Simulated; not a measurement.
The cell of YCl in space group R-3m. Source of the atomic positions: a calculation's input that goes back to an entry of the Crystallography Open Database (an earlier step may have relaxed or displaced it).

```
Y Cl
1.0
     3.75230    0.00000    0.00000
    -1.87615    3.24959    0.00000
     0.00000    0.00000   27.52500
Y Cl
6 6
Cartesian
  0.0000 0.0000 5.9682
  1.8762 1.0832 3.2068
  1.8762 1.0832 15.1432
  0.0000 2.1664 12.3818
  0.0000 2.1664 24.3182
  0.0000 0.0000 21.5568
  0.0000 2.1664 1.5130
  0.0000 2.1664 7.6620
  0.0000 0.0000 10.6880
  0.0000 0.0000 16.8370
  1.8762 1.0832 19.8630
  1.8762 1.0832 26.0120
```

Take as void every point where the procrystal density (the sum of the densities of spherically averaged neutral Hartree-Fock atoms) is below 0.005 e/bohr³. From Rb on the atoms have core potentials, so only their outer electrons count. What do the voids look like?

The voids take about 7.8 % of the cell (26 Å³ of 335.6 Å³) and are bounded by about 88 Å² of surface per cell. Where they connect, they form a two-dimensional network in layers parallel to (001).

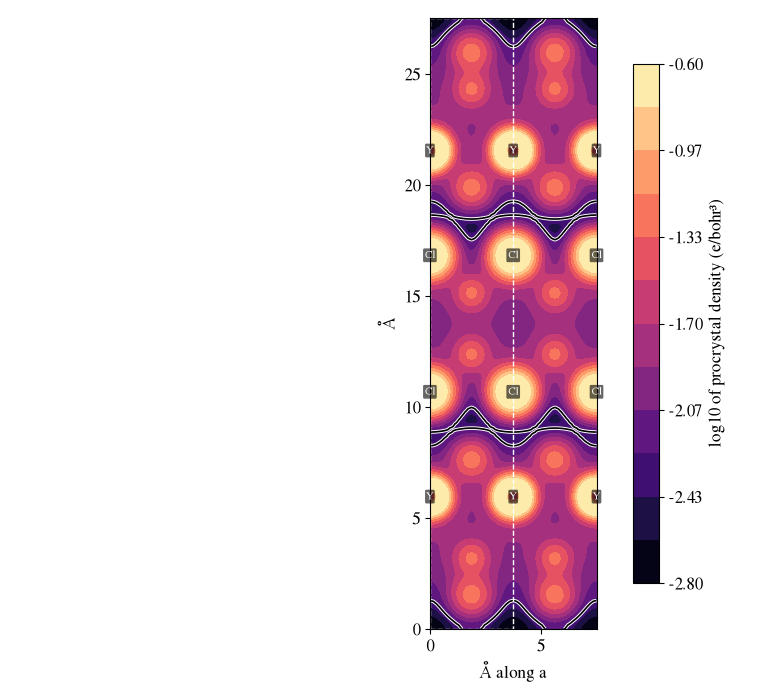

The procrystal density on the section y = 0.000 (parallel to a and c; the dashed line is one cell); the black line bounds the voids.

Time and hardware: the calculation behind this (4 atoms in its input) took 68 s of wall time on one thread (processor not recorded). The program was a development build.
